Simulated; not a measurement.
## Na: a changed input and its effect

System: Na (P6₃/mmc, 4 atoms in the cell).
Method of run 1: DFT PBEsol, scalar-relativistic, plane waves, PAW, no spin polarisation.

The structure derives from a Materials Project entry. Text and figures count atoms from 1; the logs count them from 0 in places.

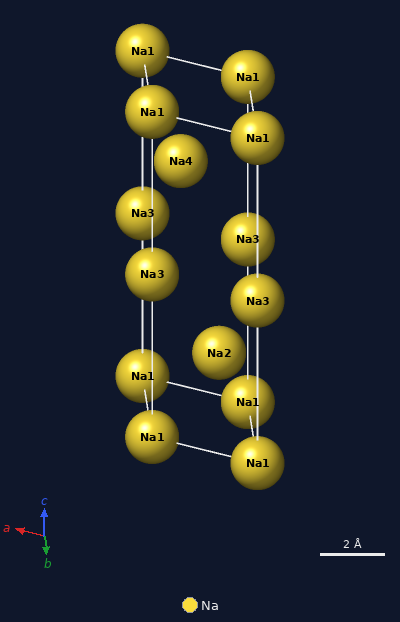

Fig. 1: The structure (spheres-only view of the cell of the calculation, seen at an oblique angle; atoms are numbered from 1 in the order of the input).

**Input file, run 1**
```yaml
crystal:
  lattice:
    - [3.6472086157, 0.0, 0.0]
    - [-1.8236043079, 3.1585753141, 0.0]
    - [0.0, 0.0, 11.9810405833]
  atoms:
    - { symbol: Na, position: [0.0, 0.0, 0.0] }
    - { symbol: Na, position: [0.33333333, 0.66666667, 0.25] }
    - { symbol: Na, position: [0.0, 0.0, 0.5] }
    - { symbol: Na, position: [0.66666667, 0.33333333, 0.75] }
basis:
  ecutwfc: 420
kpoints:
  mp_grid: { grid: [15, 15, 4] }
hamiltonian:
  xc: pbesol
scf:
  occupations: { method: gaussian, width: 0.1 }
output:
  forces: true
  stress: true
  eigenvalues: true
```

Hardware: 1 thread of an x86-64 CPU, shared host.

**Output, shortened to warnings, some set-up lines, iterations and results (run 1)**
```
Basis set: ecut = 420 eV, 2657 PW (Γ), exchange–correlation on 50×50×162 points (8 copies of the dense FFT grid, shifted against one another)
Symmetry: 24 space group operations
k-points: 81 of 900
Initial density: superposition of atomic densities (neutral atoms: chi_scale 0, normalization atom), corrected by the library's trained network
[...]
SCF iter   1: F=—  HF=-5903.472358 eV  |F-HF|=—  |Δ(HF+E_count)|=         —  Δρ=1.71e-3  dr2=1.77e-3  ethr=1.77e-3  ⟨swp⟩=4.7  Hψ=7057  notcnv=0
SCF iter   2: F=—  HF=-5903.469086 eV  |F-HF|=—  |Δ(HF+E_count)|=   3.27e-3  Δρ=6.34e-4  dr2=3.51e-4  ethr=4.92e-6  ⟨swp⟩=2.6  Hψ=3875  notcnv=0
SCF iter   3: F=—  HF=-5903.468979 eV  |F-HF|=—  |Δ(HF+E_count)|=   1.07e-4  Δρ=1.67e-4  dr2=4.07e-5  ethr=9.74e-7  ⟨swp⟩=2.0  Hψ=3056  notcnv=0  defer=1
SCF iter   4: F=—  HF=-5903.469006 eV  |F-HF|=—  |Δ(HF+E_count)|=   2.65e-5  Δρ=2.10e-4  dr2=2.53e-5  ethr=1.13e-7  ⟨swp⟩=2.0  Hψ=3198  notcnv=0  defer=1
SCF iter   5: F=—  HF=-5903.468982 eV  |F-HF|=—  |Δ(HF+E_count)|=   2.42e-5  Δρ=1.36e-5  dr2=3.10e-7  ethr=7.04e-8  ⟨swp⟩=2.0  Hψ=3056  notcnv=0  defer=1
SCF iter   6: F=-5903.468982 eV  HF=-5903.468982 eV  |F-HF|=6.21e-8  |Δ(HF+E_count)|=   4.63e-8  Δρ=8.75e-6  dr2=4.79e-8  ethr=2.78e-10  ⟨swp⟩=5.0  Hψ=6157  notcnv=0
SCF 1 converged in 6 iterations: F = -5903.468982 eV  dr2 = 4.79e-8
SCF converged after 6 iterations
Free energy (F): -5903.468982 eV
Harris-Foulkes:  -5903.468982 eV  (|F-HF|=6.21e-8)
Internal energy: -5903.457623 eV  (E = F + TS)
E sigma→0 (E₀):  -5903.463302 eV
Entropy (-TS):   -0.011359 eV (-2.840 meV/atom)
Fermi energy:    2.050352 eV
--- Per-component energies (eV) ---
  E_band       = -947.625674
  E_kinetic    = 481.308552
  E_local      = -5687.487192  (includes V_loc(G=0)·N_el)
  E_nonlocal   = 463.645014
  E_hartree    = 2073.148484
  E_xc         = -150.996097
  E_vxc        = -195.188216  (∫ρ·V_xc dr)
  E_paw        = -1013.784840  (= ΣΔE_a)
  E_vpaw       = -156.187493  (= ΣTr[D̂ρ^β])
  E_aug_tail   = -0.000111  (compensation charges beyond the density's cutoff)
  E_ewald      = -2069.510208
  E_core_change = 0.218775  (= ΣΔE_core)
  E_smearing   = -0.011359  (= −TS)
  E_closure    = 0.000000  (closes the sum)
  Σ components = -5903.468982   (vs F -5903.468982, Δ=0.00e0)
--- Forces (eV/Å), atoms counted from 1 ---
  atom   1  Na     0.00000000    -0.00000000     0.00000000
  atom   2  Na    -0.00000000     0.00000000     0.00000000
  atom   3  Na     0.00000000     0.00000000     0.00000000
  atom   4  Na     0.00000000    -0.00000000     0.00000000
  max |Σ_I F_I| component: 7.23e-20 eV/Å
--- Stress (GPa, compression-positive) ---
        0.482506       0.000000       0.000000
        0.000000       0.482506       0.000000
        0.000000       0.000000       0.402344
  P = ⅓ Tr σ = 0.4558 GPa (4.558 kbar)
```

For run 2 the input was changed thus:
```diff
-    - [3.6472086157, 0.0, 0.0]
-    - [-1.8236043079, 3.1585753141, 0.0]
-    - [0.0, 0.0, 11.9810405833]
+    - [3.8221627297, 0.0, 0.0]
+    - [-1.9110813649, 3.3100900213, 0.0]
+    - [0.0, 0.0, 13.137984615]
-  xc: pbesol
+  xc: lda
```

Predict how the results change.

The total energies belong to different methods, so their difference says nothing on which is more stable or more accurate. The pressure goes from 0.46 to −1.31 GPa. The volume per atom goes from 34.51 to 41.55 Å³. The functional changes from PBEsol to LDA. The number of SCF iterations is the same. The plane waves at Γ go from 2657 to 3259.

**Output, shortened to warnings, some set-up lines, iterations and results (run 2)**
```
Basis set: ecut = 420 eV, 3259 PW (Γ)
Symmetry: 24 space group operations
k-points: 81 of 900
Initial density: superposition of atomic densities (neutral atoms: chi_scale 0, normalization atom), corrected by the library's trained network
[...]
SCF iter   1: F=—  HF=-5866.278242 eV  |F-HF|=—  |Δ(HF+E_count)|=         —  Δρ=4.94e-3  dr2=1.65e-2  ethr=1.77e-3  ⟨swp⟩=4.5  Hψ=7733  notcnv=0
SCF iter   2: F=—  HF=-5866.265802 eV  |F-HF|=—  |Δ(HF+E_count)|=   1.24e-2  Δρ=1.17e-3  dr2=1.15e-3  ethr=4.58e-5  ⟨swp⟩=2.0  Hψ=3766  notcnv=0
SCF iter   3: F=—  HF=-5866.265563 eV  |F-HF|=—  |Δ(HF+E_count)|=   2.39e-4  Δρ=2.36e-4  dr2=7.55e-5  ethr=3.20e-6  ⟨swp⟩=2.2  Hψ=3162  notcnv=0  defer=3
SCF iter   4: F=—  HF=-5866.265647 eV  |F-HF|=—  |Δ(HF+E_count)|=   8.39e-5  Δρ=3.88e-5  dr2=4.17e-6  ethr=2.10e-7  ⟨swp⟩=1.8  Hψ=1935  notcnv=0  defer=3
SCF iter   5: F=—  HF=-5866.265649 eV  |F-HF|=—  |Δ(HF+E_count)|=   1.97e-6  Δρ=1.32e-5  dr2=4.58e-7  ethr=1.16e-8  ⟨swp⟩=1.8  Hψ=1956  notcnv=0  defer=3
SCF iter   6: F=-5866.265649 eV  HF=-5866.265649 eV  |F-HF|=7.77e-9  |Δ(HF+E_count)|=   2.27e-8  Δρ=3.80e-6  dr2=2.06e-8  ethr=2.78e-10  ⟨swp⟩=5.1  Hψ=6133  notcnv=0
SCF 1 converged in 6 iterations: F = -5866.265649 eV  dr2 = 2.06e-8
SCF converged after 6 iterations
Free energy (F): -5866.265649 eV
Harris-Foulkes:  -5866.265649 eV  (|F-HF|=7.77e-9)
Internal energy: -5866.253444 eV  (E = F + TS)
E sigma→0 (E₀):  -5866.259546 eV
Entropy (-TS):   -0.012205 eV (-3.051 meV/atom)
Fermi energy:    1.138729 eV
--- Per-component energies (eV) ---
  E_band       = -986.857373
  E_kinetic    = 479.064531
  E_local      = -5903.804927  (includes V_loc(G=0)·N_el)
  E_nonlocal   = 466.125861
  E_hartree    = 2163.342991
  E_xc         = -148.348102
  E_vxc        = -193.019509  (∫ρ·V_xc dr)
  E_paw        = -978.752195  (= ΣΔE_a)
  E_vpaw       = -161.905860  (= ΣTr[D̂ρ^β])
  E_aug_tail   = -0.000052  (compensation charges beyond the density's cutoff)
  E_ewald      = -1944.445112
  E_core_change = 0.563560  (= ΣΔE_core)
  E_smearing   = -0.012205  (= −TS)
  E_closure    = -0.000000  (closes the sum)
  Σ components = -5866.265649   (vs F -5866.265649, Δ=0.00e0)
--- Forces (eV/Å), atoms counted from 1 ---
  atom   1  Na     0.00000000     0.00000000     0.00000000
  atom   2  Na    -0.00000000     0.00000000     0.00000000
  atom   3  Na     0.00000000     0.00000000     0.00000000
  atom   4  Na     0.00000000    -0.00000000     0.00000000
  max |Σ_I F_I| component: 2.89e-19 eV/Å
--- Stress (GPa, compression-positive) ---
       -1.176681       0.000000       0.000000
        0.000000      -1.176681       0.000000
        0.000000       0.000000      -1.588119
  P = ⅓ Tr σ = -1.3138 GPa (-13.138 kbar)
```

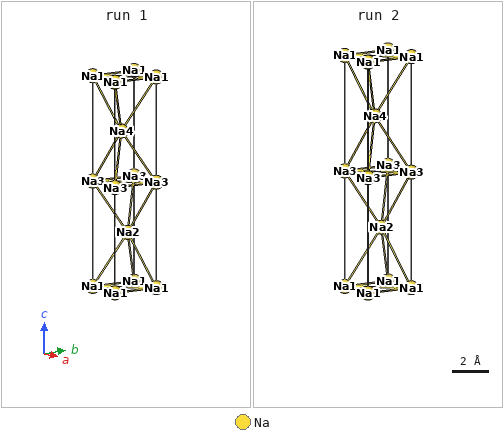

Fig. 2: The two input geometries at one scale (ball-and-stick view of the cell of the calculation, seen slightly off an axis). No atom moves by more than 0.005 Å relative to the cell. The drawn cell changes as follows: a = b 3.647 → 3.822 Å (+4.8 %), c 11.981 → 13.138 Å (+9.7 %); the volume changes by +20.4 %. Among the contacts that change: Na1–Na2 3.661 → 3.957 Å, Na1–Na1 3.647 → 3.822 Å.

**The two runs side by side**

| quantity | run 1 | run 2 |
| --- | --- | --- |
| outcome | converged | converged |
| free energy per atom (eV) | −1475.8672 | −1466.5664 |
| energy per atom, smearing taken to zero (eV) | −1475.8658 | −1466.5649 |
| gap on the mesh (eV) | 0.00 | 0.00 |
| pressure (GPa) | 0.46 | −1.31 |
| volume per atom (Å³) | 34.51 | 41.55 |
| largest force (eV/Å) | 0.000 | 0.000 |
| SCF iterations | 6 | 6 |
| irreducible k-points | 81 | 81 |
| plane waves at Γ | 2657 | 3259 |
| wall time (shared host) | 11 s | 13 s |
